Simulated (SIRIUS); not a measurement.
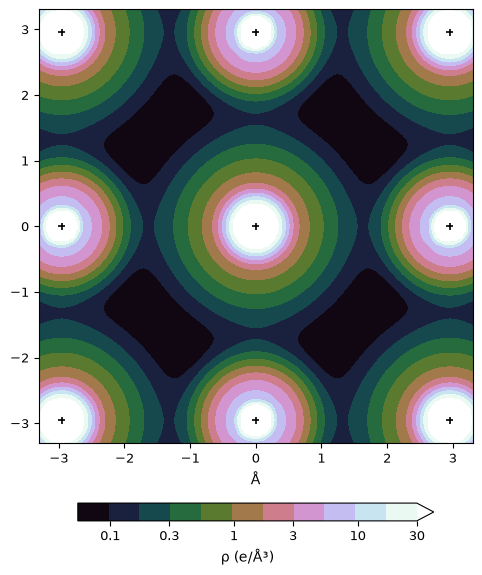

The electron density on a plane through atoms (crosses mark nuclei in the plane).

Method: SIRIUS, Kohn-Sham DFT of a periodic cell, PBEsol, all-electron FP-LAPW.

Candidates:
A. Ir, a = 3.82 Å, b = 3.81 Å, c = 2.68 Å, α = 89.95°, β = 133.90°, γ = 90.31°. Space group P-1.
B. MoS₂, a = 3.18 Å, b = 3.18 Å, c = 17.33 Å, α = 90.00°, β = 90.00°, γ = 120.00°. Space group P-6m2; a cell that goes back to a database of computed crystals (as listed there, or changed since), not necessarily the ambient phase.
C. CaSe, a = 5.91 Å, b = 5.91 Å, c = 5.91 Å, α = 90.00°, β = 90.00°, γ = 90.00°. Space group Fm-3m.

> Which candidate gave the map?

Candidate C: CaSe on the (100) plane of the conventional cell, which holds Se and Ca. Ca–Se (2.96 Å): the density is about 0.19 e/Å³ at the midpoint, with its minimum of 0.16 e/Å³ about 1.3 Å from Ca.

Timing: 3 timed runs behind this (PBEsol single point) took 55 s to 9.7 min of wall time each, on 1 to 2 threads of AMD EPYC 7571 or Arm Neoverse V1. The hosts were shared, so the times are rough.
